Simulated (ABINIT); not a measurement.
# Optical-spectrum calculation, with input and output: ZnAg (part 1 of 2)

System: ZnAg (Pm-3m, 2 atoms in the cell).
Method: Kohn-Sham DFT of a periodic cell, LDA, PseudoDojo NC SR LDA v0.4.1 standard, no spin polarisation (ABINIT 10.8.3).

The structure derives from an entry of the Crystallography Open Database.

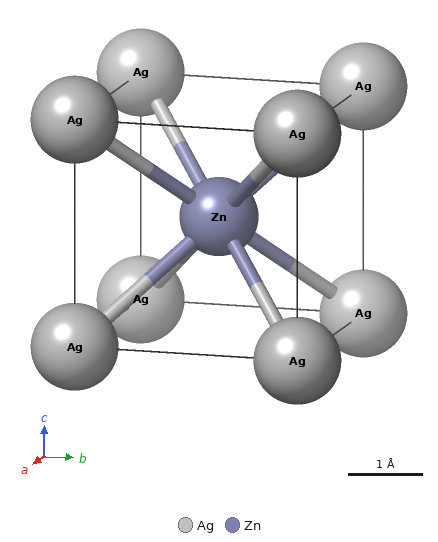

Figure 1. The input geometry (ball-and-stick view of the cell of the calculation, seen slightly off an axis). An atom can appear more than once, as a periodic image. Near neighbours in the periodic cell (some may lie outside the picture): Ag has 8 Zn at 2.73 Å; Zn has 8 Ag at 2.73 Å.

## Input file
```
# Datasets
ndtset 3

# Pseudopotentials
pp_dirpath "./"
pseudos "Ag.upf, Zn.upf"

# Structure
acell 3.156 3.156 3.156 Angstrom
rprim
     1.0000000000     0.0000000000     0.0000000000
     0.0000000000     1.0000000000     0.0000000000
     0.0000000000     0.0000000000     1.0000000000
ntypat 2
znucl 47 30
natom 2
typat 1 2
xred
            0.0            0.0            0.0
            1/2            1/2            1/2

# Plane-wave basis
ecut 1088.455450 eV

# k points
ngkpt 12 12 12
nshiftk 1
shiftk 0.5 0.5 0.5
istwfk *1

# Exchange and correlation
ixc 7

# Bands and occupations
occopt 4
tsmear 0.00734986

# SCF cycle
nstep 80

# Output
iomode 3
prteig 0
prtebands 0

# Dataset 1: ground state
nband1 24
tolvrs1 1.0e-12
prtden1 1
prtwf1 0
kptopt1 1

# Dataset 2: empty bands at fixed density
iscf2 -3
getden2 1
nband2 32
nbdbuf2 4
tolwfr2 1.0e-12
nstep2 120
prtden2 0
kptopt2 1

# Dataset 3: wave functions and velocity matrix elements in the full zone
optdriver3 8
wfk_task3 "wfk_optics_fullbz"
getwfk3 2
nband3 28
kptopt3 1
prtevk3 1
inclvkb3 2
```

## File optic.abi
```
&FILES
 ddkfile_1 = 'runo_DS3_1_EVK.nc',
 ddkfile_2 = 'runo_DS3_2_EVK.nc',
 ddkfile_3 = 'runo_DS3_3_EVK.nc',
 wfkfile = 'runo_DS3_WFK.nc'
/
&PARAMETERS
 broadening = 0.007350,
 domega = 0.002,
 maxomega = 0.8,
 scissor = 0.000000,
 tolerance = 0.002
/
&COMPUTATIONS
 num_lin_comp = 1,
 lin_comp = 11,
 num_nonlin_comp = 0
/
```

Run on 1 thread of Arm Neoverse V1, 24 GiB of memory available, shared host.

Launch command:
```bash
abinit run.abi > log 2>&1
optic optic.abi > optic.log 2>&1
```

## What the program printed
```
.Version 10.8.3 of ABINIT
 DATASET    1 : space group Pm -3 m (#221); Bravais cP (primitive cubic)
================================================================================
 Values of the parameters that define the memory need for DATASET  1.
     intxc =       0    ionmov =       0      iscf =       7    lmnmax =       6
     lnmax =       6     mgfft =      36  mpssoang =       3    mqgrid =    3001
     natom =       2  nloc_mem =       1    nspden =       1   nspinor =       1
    nsppol =       1      nsym =      48    n1xccc =    2501    ntypat =       2
    occopt =       4   xclevel =       1
       mpw =        2582          nfft =       46656          nkpt =          56
================================================================================
================================================================================

 DATASET    2 : space group Pm -3 m (#221); Bravais cP (primitive cubic)
================================================================================
 Values of the parameters that define the memory need for DATASET  2.
     intxc =       0    ionmov =       0      iscf =      -3    lmnmax =       6
     lnmax =       6     mgfft =      36  mpssoang =       3    mqgrid =    3001
     natom =       2  nloc_mem =       1    nspden =       1   nspinor =       1
    nsppol =       1      nsym =      48    n1xccc =    2501    ntypat =       2
    occopt =       4   xclevel =       1
       mpw =        2582          nfft =       46656          nkpt =          56
================================================================================
================================================================================

 DATASET    3 : space group Pm -3 m (#221); Bravais cP (primitive cubic)
================================================================================
 Values of the parameters that define the memory need for DATASET  3.
     intxc =       0    ionmov =       0      iscf =       7    lmnmax =       6
     lnmax =       6     mgfft =      36  mpssoang =       3    mqgrid =    3001
     natom =       2  nloc_mem =       1    nspden =       1   nspinor =       1
    nsppol =       1      nsym =      48    n1xccc =    2501    ntypat =       2
    occopt =       4   xclevel =       1
       mpw =        2582          nfft =       46656          nkpt =          56
================================================================================
================================================================================

--------------------------------------------------------------------------------
------------- Echo of variables that govern the present computation ------------
--------------------------------------------------------------------------------
 -outvars: echo values of preprocessed input variables --------
            acell      5.9639756534E+00  5.9639756534E+00  5.9639756534E+00 Bohr
              amu      1.07868200E+02  6.53900000E+01
             ecut      4.00000000E+01 Hartree
           getden1          0
           getden2          1
           getden3          0
           getwfk1          0
           getwfk2          0
           getwfk3          2
             iscf1          7
             iscf2         -3
             iscf3          7
              ixc           7
           jdtset        1    2    3
                       outvar_i_n : Printing only first  50 k-points.
         kptrlatt       12    0    0      0   12    0      0    0   12
          kptrlen      7.15677078E+01
            natom           2
            nband1         24
            nband2         32
            nband3         28
           nbdbuf1          0
           nbdbuf2          4
           nbdbuf3          0
           ndtset           3
            ngfft          36      36      36
             nkpt          56
            nstep1         80
            nstep2        120
            nstep3         80
             nsym          48
           ntypat           2
                       prtocc : prtvol=0, do not print more k-points.
                       prtocc : prtvol=0, do not print more k-points.
                       prtocc : prtvol=0, do not print more k-points.
           occopt           4
        optdriver1          0
        optdriver2          0
        optdriver3          8
           prtden1          1
           prtden2          0
           prtden3          1
        prtebands           0
           prteig           0
           prtevk1          0
           prtevk2          0
           prtevk3          1
            prtwf1          0
            prtwf2          1
            prtwf3          1
           shiftk      5.00000000E-01  5.00000000E-01  5.00000000E-01
          spgroup         221
           tolvrs1     1.00000000E-12
           tolvrs2     0.00000000E+00
           tolvrs3     0.00000000E+00
           tolwfr1     0.00000000E+00
           tolwfr2     1.00000000E-12
           tolwfr3     0.00000000E+00
           tsmear      7.34986000E-03 Hartree
            typat      1  2
         wfk_task1          0
         wfk_task2          0
         wfk_task3          7
                       outvars : Printing only first  50 k-points.
           xangst      0.0000000000E+00  0.0000000000E+00  0.0000000000E+00
                       1.5780000000E+00  1.5780000000E+00  1.5780000000E+00
            xcart      0.0000000000E+00  0.0000000000E+00  0.0000000000E+00
                       2.9819878267E+00  2.9819878267E+00  2.9819878267E+00
             xred      0.0000000000E+00  0.0000000000E+00  0.0000000000E+00
                       5.0000000000E-01  5.0000000000E-01  5.0000000000E-01
            znucl       47.00000   30.00000

================================================================================

 chkinp: Checking input parameters for consistency, jdtset=   1.

 chkinp: Checking input parameters for consistency, jdtset=   2.

 chkinp: Checking input parameters for consistency, jdtset=   3.

================================================================================
== DATASET  1 ==================================================================

--- !DatasetInfo
iteration_state: {dtset: 1, }
dimensions: {natom: 2, nkpt: 56, mband: 24, nsppol: 1, nspinor: 1, nspden: 1, mpw: 2582, }
cutoff_energies: {ecut:  40.0, pawecutdg:  -1.0, }
electrons: {nelect:   3.90000000E+01, charge:   0.00000000E+00, occopt:   4.00000000E+00, tsmear:   7.34986000E-03, }
meta: {optdriver: 0, ionmov: 0, optcell: 0, iscf: 7, paral_kgb: 0, }
...

 Exchange-correlation functional for the present dataset will be:
  LDA: Perdew-Wang 92 LSD fit to Ceperley-Alder data - ixc=7
  J.P.Perdew and Y.Wang, PRB 45, 13244 (1992)

 Real(R)+Recip(G) space primitive vectors, cartesian coordinates (Bohr,Bohr^-1):
 R(1)=  5.9639757  0.0000000  0.0000000  G(1)=  0.1676734  0.0000000  0.0000000
 R(2)=  0.0000000  5.9639757  0.0000000  G(2)=  0.0000000  0.1676734  0.0000000
 R(3)=  0.0000000  0.0000000  5.9639757  G(3)=  0.0000000  0.0000000  0.1676734
 Unit cell volume ucvol=  2.1213268E+02 bohr^3
 Angles (23,13,12)=  9.00000000E+01  9.00000000E+01  9.00000000E+01 degrees

 getcut: wavevector=  0.0000  0.0000  0.0000  ngfft=  36  36  36
         ecut(hartree)=     40.000   => boxcut(ratio)=   2.12017

--- Pseudopotential description ------------------------------------------------
- pspini: atom type   1  psp file is ./Ag.upf
  47.00000  19.00000  180309                  znucl, zion, pspdat
12 -1012 2 -1 1484                            pspcod,pspxc,lmax,lloc,mmax
     nproj     2     2     2

- pspini: atom type   2  psp file is ./Zn.upf
  30.00000  20.00000  180309                  znucl, zion, pspdat
12 -1012 2 -1 1296                            pspcod,pspxc,lmax,lloc,mmax
     nproj     2     2     2

   2.12479157E+03                                ecore*ucvol(ha*bohr**3)
--------------------------------------------------------------------------------

================================================================================

--- !BeginCycle
iteration_state: {dtset: 1, }
solver: {iscf: 7, nstep: 80, nline: 4, wfoptalg: 0, }
tolerances: {tolvrs: 1.00E-12, }
...

     iter   Etot(hartree)      deltaE(h)  residm     vres2
 ETOT  1  -363.44727917764    -3.634E+02 4.319E-01 1.029E+02
 ETOT  2  -363.87811724116    -4.308E-01 2.126E-02 9.852E+01
 ETOT  3  -363.91106576689    -3.295E-02 7.142E-03 2.971E+00
 ETOT  4  -363.91156433530    -4.986E-04 2.325E-03 2.718E-01
 ETOT  5  -363.91157216526    -7.830E-06 1.183E-03 2.145E-01
 ETOT  6  -363.91161170031    -3.954E-05 7.455E-04 4.252E-05
 ETOT  7  -363.91161171255    -1.224E-08 2.397E-04 9.521E-06
 ETOT  8  -363.91161171410    -1.541E-09 4.498E-04 3.514E-07
 ETOT  9  -363.91161171415    -5.360E-11 1.233E-04 4.953E-09
 ETOT 10  -363.91161171414     1.245E-11 1.993E-04 2.948E-12
 ETOT 11  -363.91161171415    -1.569E-11 5.262E-05 1.514E-14

 At SCF step   11       vres2   =  1.51E-14 < tolvrs=  1.00E-12 =>converged.

 Cartesian components of stress tensor (hartree/bohr^3)
  sigma(1 1)=  2.93446670E-04  sigma(3 2)=  0.00000000E+00
  sigma(2 2)=  2.93446670E-04  sigma(3 1)=  0.00000000E+00
  sigma(3 3)=  2.93446670E-04  sigma(2 1)=  0.00000000E+00
```

The ABINIT run behind this (2 atoms in its input) took 5.9 min (wall time) on one thread of Arm Neoverse V1. The machine was shared with other jobs.
